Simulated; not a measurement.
Cu2O: geometry relaxation (part 1 of 3)

- system: Cu2O (slab, 24 atoms in the cell)
- method: DFT PBE, scalar-relativistic, plane waves, PAW, PAW set soft_1, no spin polarisation

The structure derives from an entry of the Crystallography Open Database. The input holds or restrains some coordinates. It belongs to a series of runs on one base structure; here: start relaxed. Figures and captions count atoms from 1; the log counts them from 0 in places.

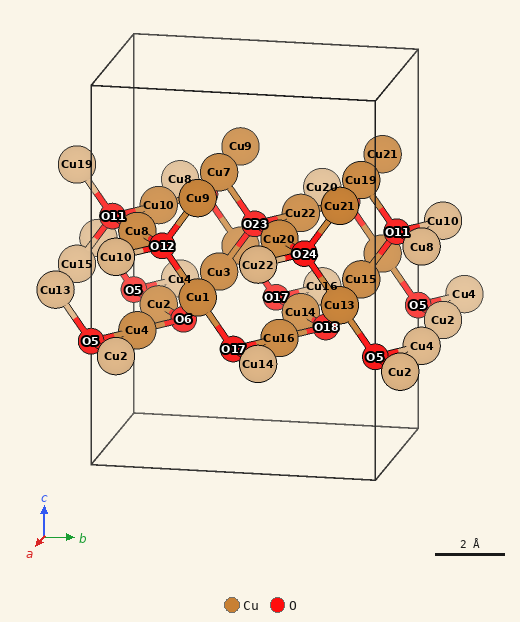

Fig. 1: The input geometry (ball-and-stick view of the cell of the calculation, with the vacuum cut short, seen slightly off an axis; neighbours outside the cell are drawn fainter; atoms are numbered from 1 in the order of the input). An atom can appear more than once, as a periodic image.

Summary

| quantity | value |
| --- | --- |
| outcome | converged under the restraints of the input |
| electrons treated | 352 |
| free energy | −110525.1662 eV |
| Fermi energy | 0.556 eV |
| final volume | 903.26 Å³ |
| largest force (length of the vector) at the end, held atoms and coordinates included | 0.823 eV/Å |
| hardware | 4 threads of AMD EPYC (Zen 3), 24 GiB of memory available, shared host |
| wall time | 31 s (CPU time 2 min) |
| peak memory | 2 GiB |

Remarks

The program warns: the exchange-correlation potential is rough where the density is thin. The input asks for low accuracy. The run has no spin polarisation, so a magnetic state may lie lower. The k-point mesh may be coarse for a cell of this size, so the results may not be converged.

Input
```yaml
accuracy: low
crystal:
  lattice:
    - [6.036571, 0.0, 0.0]
    - [0.0, 8.537, 0.0]
    - [0.0, 0.0, 17.527428]
  atoms:
    - { symbol: Cu, position: [0.0, 0.375, 0.1431552] }
    - { symbol: Cu, position: [0.25, 0.125, 0.0570534] }
    - { symbol: Cu, position: [0.5, 0.375, 0.1431552] }
    - { symbol: Cu, position: [0.75, 0.125, 0.0570534] }
    - { symbol: O, position: [0.0, 0.0, 0.0570534] }
    - { symbol: O, position: [0.5, 0.25, 0.0570534] }
    - { symbol: Cu, position: [0.5, 0.375, 0.3153588] }
    - { symbol: Cu, position: [0.75, 0.125, 0.229257] }
    - { symbol: Cu, position: [0.0, 0.375, 0.3153588] }
    - { symbol: Cu, position: [0.25, 0.125, 0.229257] }
    - { symbol: O, position: [0.5, 0.0, 0.229257] }
    - { symbol: O, position: [0.0, 0.25, 0.229257] }
    - { symbol: Cu, position: [0.0, 0.875, 0.1431552] }
    - { symbol: Cu, position: [0.25, 0.625, 0.0570534] }
    - { symbol: Cu, position: [0.5, 0.875, 0.1431552] }
    - { symbol: Cu, position: [0.75, 0.625, 0.0570534] }
    - { symbol: O, position: [0.0, 0.5, 0.0570534] }
    - { symbol: O, position: [0.5, 0.75, 0.0570534] }
    - { symbol: Cu, position: [0.5, 0.875, 0.3153588] }
    - { symbol: Cu, position: [0.75, 0.625, 0.229257] }
    - { symbol: Cu, position: [0.0, 0.875, 0.3153588] }
    - { symbol: Cu, position: [0.25, 0.625, 0.229257] }
    - { symbol: O, position: [0.5, 0.5, 0.229257] }
    - { symbol: O, position: [0.0, 0.75, 0.229257] }
basis:
  ecutwfc: 420.0
kpoints:
  mp_grid: { grid: [2, 1, 1] }
hamiltonian:
  xc: pbe
  pseudopotentials: { kind: paw, paw: { folder: soft_1 } }
scf:
  occupations: { method: fermi_dirac, width: 0.02 }
  lower_state_search: "off"
relax:
  f_tol: 0.08
  max_steps: 25
  adjacent_minimum: "off"
  constraints: [{ sites: [1, 3, 4, 5, 13, 15, 16, 17] }]
output:
  write_density: true
  write_potential: true
  elf: true
  volumetric_format: npy
```

Launch command:
```bash
dft run input.yaml --threads 4 --pin off --max-ram 10240MiB --backend cpu --events-out ev --progress --plain --runs-dir out
```

Output
```
Engine: dft, x86_64-unknown-linux-gnu
Pseudopotentials: kind: paw
Pseudopotential: Cu, paw, valence charge 19, recommended cutoff 420 eV (normal), [file]
Pseudopotential: O, paw, valence charge 6, recommended cutoff 420 eV (normal), [file]
Functional definition: PBE
  parameter kappa = 0.804
  parameter beta = 0.06672455060314922
  exchange = pbe_x(kappa = kappa, mu = beta*pi^2/3)
  correlation = pbe_c(beta = beta)
Crystal: 24 atoms, lattice volume = 903.262 Å³
Basis set: ecut = 420 eV, 17627 PW (Γ), exchange–correlation on 90×120×240 points (8 copies of the dense FFT grid, shifted against one another)
Bands: 212, of which v1, the nominal top of the filled ones, is band 176 counted from 1 (175 counted from 0)
Symmetry: 8 space group operations
Space group: Pma2 (ITA 28), of the structure as read, at distance tolerance 9.7e-5 Å
k-points: 2
Non-local potential: Cu, projectors of the file, l = 0: 3, l = 1: 2, l = 2: 3, l = 3: 1
Non-local potential: O, projectors of the file, l = 0: 2, l = 1: 2, l = 2: 1
PAW form: soft (Blöchl's): semilocal exchange-correlation on the pseudo side does not see the compensation charge
PAW one-centre angular grid: Cu, 590 points (default); XC on 64 Gauss nodes
PAW one-centre angular grid: O, 110 points (default); XC on 64 Gauss nodes
Initial density: superposition of atomic densities (neutral atoms: chi_scale 0, normalization atom)
Initial wavefunctions: pseudopotential atomic-orbital guess
Functional: x = pbe(κ = 0.804, μ = 0.2195149727645171), c = pbe(β = 0.06672455060314922)
SCF iter   1: F=—  HF=-110551.381291 eV  |F-HF|=—  |Δ(HF+E_count)|=         —  Δρ=1.42e-1  dr2=1.46e2  ethr=3.10e-3  ⟨swp⟩=6.0  Hψ=1557  notcnv=0  defer=19
preconditioner: auto → LDOS  [insulator: Δε(μ)=0.132 eV  Ē_g=8.190 eV  σ=0.020 eV  W_gap=0.93  n_scr=202 (ndim 8)  ℏωp=18.5 eV  f_vac=0.599  D(μ)=3.50/eV (n_scr^D=10)  ε∞_Penn≈6.1  β→1.0]
SCF iter   2: F=—  HF=-110572.274553 eV  |F-HF|=—  |Δ(HF+E_count)|=    2.09e1  Δρ=1.90e-1  dr2=3.73e2  ethr=3.10e-3  ⟨swp⟩=4.0  Hψ=1105  notcnv=0  defer=55  recentre
SCF iter   3: F=—  HF=-110529.210158 eV  |F-HF|=—  |Δ(HF+E_count)|=    4.31e1  Δρ=5.46e-2  dr2=2.60e1  ethr=3.10e-3  ⟨swp⟩=4.0  Hψ=1075  notcnv=0  defer=52
SCF iter   4: F=—  HF=-110525.221241 eV  |F-HF|=—  |Δ(HF+E_count)|=    3.99e0  Δρ=2.67e-2  dr2=6.22e0  ethr=3.10e-3  ⟨swp⟩=2.5  Hψ=688  notcnv=0  defer=55
SCF iter   5: F=—  HF=-110524.393014 eV  |F-HF|=—  |Δ(HF+E_count)|=   8.28e-1  Δρ=8.23e-3  dr2=1.36e0  ethr=1.77e-3  ⟨swp⟩=2.0  Hψ=660  notcnv=0  defer=55
SCF iter   6: F=—  HF=-110524.260122 eV  |F-HF|=—  |Δ(HF+E_count)|=   1.33e-1  Δρ=5.13e-3  dr2=4.68e-1  ethr=3.85e-4  ⟨swp⟩=3.0  Hψ=584  notcnv=0  defer=55
SCF iter   7: F=—  HF=-110524.226071 eV  |F-HF|=—  |Δ(HF+E_count)|=   3.41e-2  Δρ=2.90e-3  dr2=1.39e-1  ethr=1.33e-4  ⟨swp⟩=3.0  Hψ=620  notcnv=0  defer=53
SCF iter   8: F=—  HF=-110524.221462 eV  |F-HF|=—  |Δ(HF+E_count)|=   4.61e-3  Δρ=1.88e-3  dr2=5.79e-2  ethr=3.95e-5  ⟨swp⟩=3.0  Hψ=406  notcnv=0  defer=53
SCF iter   9: F=—  HF=-110524.223213 eV  |F-HF|=—  |Δ(HF+E_count)|=   1.75e-3  Δρ=1.34e-3  dr2=2.47e-2  ethr=1.65e-5  ⟨swp⟩=2.0  Hψ=411  notcnv=0  defer=53
SCF iter  10: F=—  HF=-110524.223567 eV  |F-HF|=—  |Δ(HF+E_count)|=   3.54e-4  Δρ=5.77e-4  dr2=3.33e-3  ethr=7.02e-6  ⟨swp⟩=2.5  Hψ=560  notcnv=0  defer=53
SCF iter  11: F=—  HF=-110524.223728 eV  |F-HF|=—  |Δ(HF+E_count)|=   1.61e-4  Δρ=4.49e-4  dr2=1.68e-3  ethr=9.47e-7  ⟨swp⟩=2.0  Hψ=578  notcnv=0  defer=53
SCF iter  12: F=—  HF=-110524.223829 eV  |F-HF|=—  |Δ(HF+E_count)|=   1.01e-4  Δρ=2.31e-4  dr2=5.86e-4  ethr=4.79e-7  ⟨swp⟩=2.0  Hψ=374  notcnv=0  defer=53
SCF iter  13: F=—  HF=-110524.223931 eV  |F-HF|=—  |Δ(HF+E_count)|=   1.03e-4  Δρ=1.49e-4  dr2=4.29e-4  ethr=1.66e-7  ⟨swp⟩=2.0  Hψ=423  notcnv=0  defer=53
SCF iter  14: F=-110524.223925 eV  HF=-110524.223943 eV  |F-HF|=1.74e-5  |Δ(HF+E_count)|=   1.16e-5  Δρ=6.19e-5  dr2=2.83e-5  ethr=2.84e-8  ⟨swp⟩=9.0  Hψ=3014  notcnv=0
SCF 1 converged in 14 iterations: F = -110524.223925 eV  dr2 = 2.83e-5
  greatest PAW one-centre occupation: 1.000 electrons in one spin orbital (limit 2), on the Cu atom at site 20 (counted from 0), in its partial waves of l = 0
relax step   1: F+E_penalty+E_count = -110524.22392545 eV  Δ(F+E_penalty+E_count) = +0.000e0 eV  max|allowed force component| = 8.902e-1 eV/Å  Δτ_max = 0.0000 Å  (14 SCF iters, dr2 threshold 1.00e-4 eV, accepted)
Initial density: handed on by an earlier stage of this run
Initial wavefunctions: those handed on with the density
iter 1 solved again at ethr=7.69e-5 eV; its pass at ethr=3.10e-3 eV (dr2=2.71e-1 eV) is discarded
SCF iter   1: F=—  HF=-110524.641636 eV  |F-HF|=—  |Δ(HF+E_count)|=         —  Δρ=9.29e-3  dr2=2.74e-1  ethr=7.69e-5  ⟨swp⟩=2.0  Hψ=1441  notcnv=0  defer=53
preconditioner: auto → LDOS  [insulator: Δε(μ)=0.090 eV  Ē_g=8.270 eV  σ=0.020 eV  W_gap=0.81  n_scr=202 (ndim 8)  ℏωp=18.5 eV  f_vac=0.607  D(μ)=9.81/eV (n_scr^D=42)  ε∞_Penn≈6.0  β→1.0]
SCF iter   2: F=—  HF=-110524.690989 eV  |F-HF|=—  |Δ(HF+E_count)|=   4.94e-2  Δρ=9.21e-3  dr2=5.02e-1  ethr=7.69e-5  ⟨swp⟩=3.5  Hψ=751  notcnv=0  defer=53
SCF iter   3: F=—  HF=-110524.619182 eV  |F-HF|=—  |Δ(HF+E_count)|=   7.18e-2  Δρ=5.82e-3  dr2=1.76e-1  ethr=7.69e-5  ⟨swp⟩=2.5  Hψ=845  notcnv=0  defer=53
SCF iter   4: F=—  HF=-110524.587495 eV  |F-HF|=—  |Δ(HF+E_count)|=   3.17e-2  Δρ=1.49e-3  dr2=1.30e-2  ethr=5.01e-5  ⟨swp⟩=2.0  Hψ=547  notcnv=0  defer=53
SCF iter   5: F=—  HF=-110524.585328 eV  |F-HF|=—  |Δ(HF+E_count)|=   2.17e-3  Δρ=2.90e-4  dr2=9.97e-4  ethr=3.68e-6  ⟨swp⟩=2.0  Hψ=534  notcnv=0  defer=53
SCF iter   6: F=—  HF=-110524.585510 eV  |F-HF|=—  |Δ(HF+E_count)|=   1.83e-4  Δρ=2.78e-4  dr2=5.97e-4  ethr=2.83e-7  ⟨swp⟩=2.0  Hψ=578  notcnv=0  defer=53
SCF iter   7: F=—  HF=-110524.585481 eV  |F-HF|=—  |Δ(HF+E_count)|=   2.92e-5  Δρ=9.40e-5  dr2=9.29e-5  ethr=1.70e-7  ⟨swp⟩=2.0  Hψ=524  notcnv=0  defer=53
SCF iter   8: F=-110524.585508 eV  HF=-110524.585510 eV  |F-HF|=2.22e-6  |Δ(HF+E_count)|=   2.89e-5  Δρ=5.10e-5  dr2=2.52e-5  ethr=1.41e-8  ⟨swp⟩=10.0  Hψ=3457  notcnv=0
SCF 2 converged in 8 iterations: F = -110524.585508 eV  dr2 = 2.52e-5
relax step   2: F+E_penalty+E_count = -110524.58550778 eV  Δ(F+E_penalty+E_count) = -3.616e-1 eV  max|allowed force component| = 5.828e-1 eV/Å  Δτ_max = 0.1618 Å  (8 SCF iters, dr2 threshold 4.95e-5 eV, accepted)
SCF iter   1: F=—  HF=-110525.037588 eV  |F-HF|=—  |Δ(HF+E_count)|=         —  Δρ=1.10e-2  dr2=3.99e-1  ethr=1.16e-3  ⟨swp⟩=6.0  Hψ=1225  notcnv=0  defer=45
preconditioner: auto → LDOS  [insulator: Δε(μ)=0.125 eV  Ē_g=8.272 eV  σ=0.020 eV  W_gap=0.91  n_scr=202 (ndim 8)  ℏωp=18.5 eV  f_vac=0.611  D(μ)=5.20/eV (n_scr^D=10)  ε∞_Penn≈6.0  β→1.0]
SCF iter   2: F=—  HF=-110525.186640 eV  |F-HF|=—  |Δ(HF+E_count)|=   1.49e-1  Δρ=1.36e-2  dr2=1.04e0  ethr=1.13e-4  ⟨swp⟩=3.0  Hψ=852  notcnv=0  defer=57
SCF iter   3: F=—  HF=-110525.066643 eV  |F-HF|=—  |Δ(HF+E_count)|=   1.20e-1  Δρ=9.32e-3  dr2=4.60e-1  ethr=1.13e-4  ⟨swp⟩=3.0  Hψ=731  notcnv=0  defer=57
SCF iter   4: F=—  HF=-110524.973391 eV  |F-HF|=—  |Δ(HF+E_count)|=   9.33e-2  Δρ=2.59e-3  dr2=3.63e-2  ethr=1.13e-4  ⟨swp⟩=2.0  Hψ=647  notcnv=0  defer=53
SCF iter   5: F=—  HF=-110524.965146 eV  |F-HF|=—  |Δ(HF+E_count)|=   8.24e-3  Δρ=4.82e-4  dr2=1.21e-3  ethr=1.03e-5  ⟨swp⟩=2.0  Hψ=548  notcnv=0  defer=53
SCF iter   6: F=—  HF=-110524.964811 eV  |F-HF|=—  |Δ(HF+E_count)|=   3.35e-4  Δρ=1.94e-4  dr2=2.43e-4  ethr=3.44e-7  ⟨swp⟩=2.0  Hψ=680  notcnv=0  defer=53
SCF iter   7: F=—  HF=-110524.964817 eV  |F-HF|=—  |Δ(HF+E_count)|=   5.53e-6  Δρ=5.61e-5  dr2=2.14e-5  ethr=6.91e-8  ⟨swp⟩=2.0  Hψ=540  notcnv=0  defer=53
SCF iter   8: F=-110524.964828 eV  HF=-110524.964825 eV  |F-HF|=3.21e-6  |Δ(HF+E_count)|=   8.22e-6  Δρ=2.43e-5  dr2=4.14e-6  ethr=6.03e-9  ⟨swp⟩=10.0  Hψ=3498  notcnv=0
SCF 3 converged in 8 iterations: F = -110524.964828 eV  dr2 = 4.14e-6
relax step   3: F+E_penalty+E_count = -110524.96482808 eV  Δ(F+E_penalty+E_count) = -3.793e-1 eV  max|allowed force component| = 2.654e-1 eV/Å  Δτ_max = 0.1957 Å  (8 SCF iters, dr2 threshold 2.12e-5 eV, accepted)
SCF iter   1: F=—  HF=-110525.210686 eV  |F-HF|=—  |Δ(HF+E_count)|=         —  Δρ=1.02e-2  dr2=3.65e-1  ethr=1.02e-3  ⟨swp⟩=5.5  Hψ=1109  notcnv=0  defer=49
preconditioner: auto → LDOS  [insulator: Δε(μ)=0.137 eV  Ē_g=8.329 eV  σ=0.020 eV  W_gap=0.94  n_scr=202 (ndim 8)  ℏωp=18.5 eV  f_vac=0.617  D(μ)=3.64/eV (n_scr^D=10)  ε∞_Penn≈5.9  β→1.0]
SCF iter   2: F=—  HF=-110525.366870 eV  |F-HF|=—  |Δ(HF+E_count)|=   1.56e-1  Δρ=1.38e-2  dr2=1.05e0  ethr=1.04e-4  ⟨swp⟩=3.0  Hψ=854  notcnv=0  defer=59  recentre
SCF iter   3: F=—  HF=-110525.165115 eV  |F-HF|=—  |Δ(HF+E_count)|=   2.02e-1  Δρ=6.08e-3  dr2=1.63e-1  ethr=1.04e-4  ⟨swp⟩=3.5  Hψ=727  notcnv=0  defer=59
SCF iter   4: F=—  HF=-110525.135611 eV  |F-HF|=—  |Δ(HF+E_count)|=   2.95e-2  Δρ=7.63e-4  dr2=3.63e-3  ethr=4.64e-5  ⟨swp⟩=2.0  Hψ=781  notcnv=0  defer=59
SCF iter   5: F=—  HF=-110525.135746 eV  |F-HF|=—  |Δ(HF+E_count)|=   1.34e-4  Δρ=5.28e-4  dr2=1.67e-3  ethr=1.03e-6  ⟨swp⟩=2.0  Hψ=578  notcnv=0  defer=59
SCF iter   6: F=—  HF=-110525.135634 eV  |F-HF|=—  |Δ(HF+E_count)|=   1.11e-4  Δρ=7.52e-5  dr2=5.28e-5  ethr=4.73e-7  ⟨swp⟩=2.0  Hψ=567  notcnv=0  defer=59
SCF iter   7: F=—  HF=-110525.135693 eV  |F-HF|=—  |Δ(HF+E_count)|=   5.87e-5  Δρ=5.99e-5  dr2=3.62e-5  ethr=4.15e-9  ⟨swp⟩=10.0  Hψ=3590  notcnv=0
SCF iter   8: F=-110525.135700 eV  HF=-110525.135703 eV  |F-HF|=2.27e-6  |Δ(HF+E_count)|=   9.81e-6  Δρ=2.72e-5  dr2=9.07e-6  ethr=4.15e-9  ⟨swp⟩=8.0  Hψ=2866  notcnv=0
SCF 4 converged in 8 iterations: F = -110525.135700 eV  dr2 = 9.07e-6
relax step   4: F+E_penalty+E_count = -110525.13570048 eV  Δ(F+E_penalty+E_count) = -1.709e-1 eV  max|allowed force component| = 1.613e-1 eV/Å  Δτ_max = 0.1908 Å  (8 SCF iters, dr2 threshold 1.46e-5 eV, accepted)
SCF iter   1: F=—  HF=-110525.209680 eV  |F-HF|=—  |Δ(HF+E_count)|=         —  Δρ=8.07e-3  dr2=1.91e-1  ethr=3.67e-4  ⟨swp⟩=4.5  Hψ=989  notcnv=0  defer=59
preconditioner: auto → LDOS  [insulator: Δε(μ)=0.132 eV  Ē_g=8.413 eV  σ=0.020 eV  W_gap=0.93  n_scr=202 (ndim 8)  ℏωp=18.5 eV  f_vac=0.622  D(μ)=3.92/eV (n_scr^D=10)  ε∞_Penn≈5.8  β→1.0]
SCF iter   2: F=—  HF=-110525.220956 eV  |F-HF|=—  |Δ(HF+E_count)|=   1.13e-2  Δρ=6.27e-3  dr2=2.56e-1  ethr=5.42e-5  ⟨swp⟩=3.0  Hψ=830  notcnv=0  defer=59
SCF iter   3: F=—  HF=-110525.197845 eV  |F-HF|=—  |Δ(HF+E_count)|=   2.31e-2  Δρ=5.10e-3  dr2=1.47e-1  ethr=5.42e-5  ⟨swp⟩=3.0  Hψ=724  notcnv=0  defer=59
SCF iter   4: F=—  HF=-110525.170546 eV  |F-HF|=—  |Δ(HF+E_count)|=   2.73e-2  Δρ=1.73e-3  dr2=2.02e-2  ethr=4.17e-5  ⟨swp⟩=2.0  Hψ=534  notcnv=0  defer=59
SCF iter   5: F=—  HF=-110525.166809 eV  |F-HF|=—  |Δ(HF+E_count)|=   3.74e-3  Δρ=4.48e-4  dr2=1.15e-3  ethr=5.73e-6  ⟨swp⟩=2.0  Hψ=534  notcnv=0  defer=59
SCF iter   6: F=—  HF=-110525.166594 eV  |F-HF|=—  |Δ(HF+E_count)|=   2.15e-4  Δρ=1.01e-4  dr2=5.35e-5  ethr=3.28e-7  ⟨swp⟩=2.0  Hψ=573  notcnv=0  defer=59
SCF iter   7: F=—  HF=-110525.166202 eV  |F-HF|=—  |Δ(HF+E_count)|=   3.92e-4  Δρ=2.38e-5  dr2=6.95e-6  ethr=1.52e-8  ⟨swp⟩=2.0  Hψ=653  notcnv=0  defer=59
SCF iter   8: F=—  HF=-110525.166210 eV  |F-HF|=—  |Δ(HF+E_count)|=   8.17e-6  Δρ=1.64e-5  dr2=2.21e-6  ethr=1.97e-9  ⟨swp⟩=2.0  Hψ=482  notcnv=0  defer=59
SCF iter   9: F=—  HF=-110525.166212 eV  |F-HF|=—  |Δ(HF+E_count)|=   1.97e-6  Δρ=5.54e-6  dr2=2.11e-7  ethr=6.27e-10  ⟨swp⟩=2.0  Hψ=569  notcnv=0  defer=59
SCF iter  10: F=-110525.166214 eV  HF=-110525.166213 eV  |F-HF|=5.59e-7  |Δ(HF+E_count)|=   1.10e-6  Δρ=1.81e-6  dr2=2.50e-8  ethr=2.84e-11  ⟨swp⟩=8.0  Hψ=2473  notcnv=0
SCF 5 converged in 10 iterations: F = -110525.166214 eV  dr2 = 2.50e-8
  greatest PAW one-centre occupation: 1.000 electrons in one spin orbital (limit 2), on the Cu atom at site 18 (counted from 0), in its partial waves of l = 0
relax step   5: F+E_penalty+E_count = -110525.16621402 eV  Δ(F+E_penalty+E_count) = -3.051e-2 eV  max|allowed force component| = 5.788e-2 eV/Å  Δτ_max = 0.0790 Å  (10 SCF iters, accepted)
```
